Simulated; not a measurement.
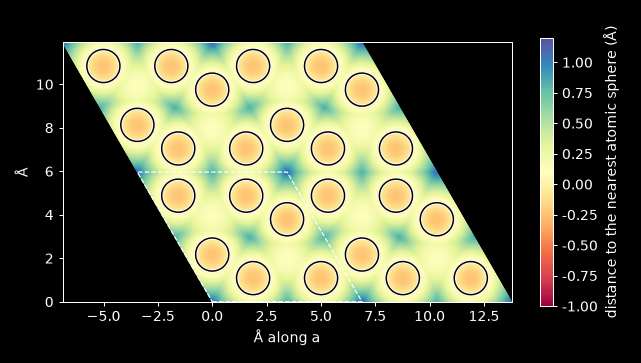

Map of the distance to the nearest atomic sphere in K$_{2}$Hg$_{7}$ in space group P-3m1, computed on the section z = 0.500 (parallel to a and b; the dashed line is one cell). The black line marks the spheres' surfaces; positive values are empty space; unlabelled circles belong to atoms above or below the section.

Hard-sphere model; covalent radii (Cordero): K 2.03 Å, Hg 1.32 Å.

Origin of the cell: coordinates from a relaxation with DFT PBE+D3(BJ), scalar-relativistic, plane waves, PAW.

```cif
data_structure
_symmetry_space_group_name_H-M 'P 1'
_symmetry_Int_Tables_number 1
_cell_length_a 6.8873
_cell_length_b 6.8873
_cell_length_c 6.3061
_cell_angle_alpha 90.000
_cell_angle_beta 90.000
_cell_angle_gamma 120.000
_cell_volume 259.05
loop_
_atom_site_label
_atom_site_type_symbol
_atom_site_fract_x
_atom_site_fract_y
_atom_site_fract_z
_atom_site_occupancy
K1 K 0.33333 0.66667 0.83960 1
K2 K 0.66667 0.33333 0.16040 1
Hg1 Hg 0.18204 0.36409 0.32951 1
Hg2 Hg 0.63591 0.81796 0.32951 1
Hg3 Hg 0.18204 0.81796 0.32951 1
Hg4 Hg 0.81796 0.63591 0.67049 1
Hg5 Hg 0.81796 0.18204 0.67049 1
Hg6 Hg 0.36409 0.18204 0.67049 1
Hg7 Hg 0.00000 0.00000 0.00000 1
```

### Where is the largest hole in this section, and how large is it?

At 0.000, 0.000, 0.500 (fractional), where the distance reaches 1.10 Å; it is enclosed by 6 Hg in an octahedral arrangement. It is the largest hole of the crystal.

### How much of the crystal lies outside the spheres?

About 47 % of the cell's volume, and 74 % of this section's area.

### What can pass through?

The largest sphere that fits anywhere has a diameter of 2.21 Å; the largest that can travel through the crystal, about 1.0 Å.

The PBE+D3(BJ) cell relaxation behind this (9 atoms in its input) took 4.9 min of wall time on one thread of Arm Neoverse V2, with a peak memory of 0.86 GiB. The command was `dft run input.yaml --threads 1 --pin off --max-ram 2560MiB --backend cpu --events-out ev --progress --plain --runs-dir out`. The host was shared, and the program was a development build.
